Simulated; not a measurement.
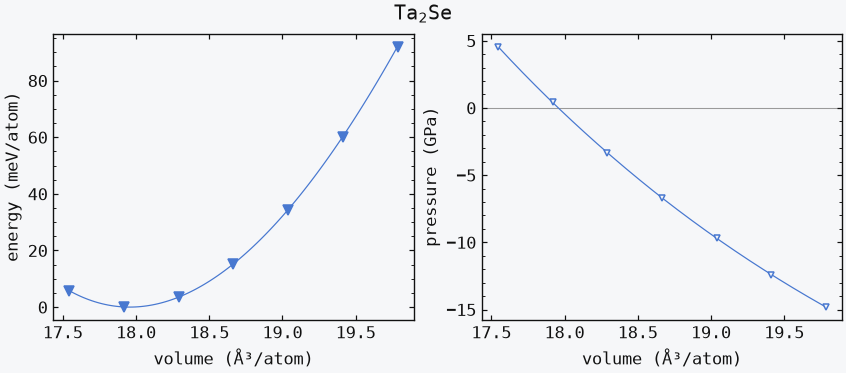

The figure shows the energy and pressure against volume for Ta₂Se, space group P4/nmm (No. 129).

Cell as given: a = 3.375 Å, b = 3.375 Å, c = 9.832 Å, α = 90.00°, β = 90.00°, γ = 90.00°; 6 atoms.

Calculation: plane-wave DFT, no spin polarisation; energies at scaled volumes of the given cell, shape and fractions fixed, counted from the fit's minimum, third-order Birch-Murnaghan fit. Level: LDA.

- k mesh: 8×8×3
- occupations: Fermi–Dirac
- smearing width: 0.05 eV
- potentials: built-in PAW
- wave cutoff: 420 eV
- density cutoff: 1680 eV

Question: What equilibrium volume and bulk modulus follow from the curve?

Answer: A third-order Birch–Murnaghan fit gives V0 = 17.96 Å³/atom, B0 = 188 GPa and B′ = 4.2.

Question: How does the pressure vary with volume?

Answer: It falls from 4.56 GPa at volume 17.55 Å³/atom to −14.82 GPa at 19.79 Å³/atom, and changes sign near 17.96 Å³/atom.

Keep in mind: shape and atomic fractions are frozen while scaling, which makes layered, chain and framework solids too stiff.

The computed values:

| volume (Å³/atom) | energy (meV/atom) | pressure (GPa) |
| --- | --- | --- |
| 17.55 | 5.75 | 4.56 |
| 17.92 | 0.05 | 0.40 |
| 18.29 | 3.54 | −3.33 |
| 18.67 | 15.29 | −6.69 |
| 19.04 | 34.44 | −9.70 |
| 19.41 | 60.24 | −12.40 |
| 19.79 | 92.00 | −14.82 |

Run time: a run of the LDA equation of state behind this (6 atoms in its input) took 43 s on one thread of Intel Xeon at 2.3 GHz. The host was shared, and the program was a development build.
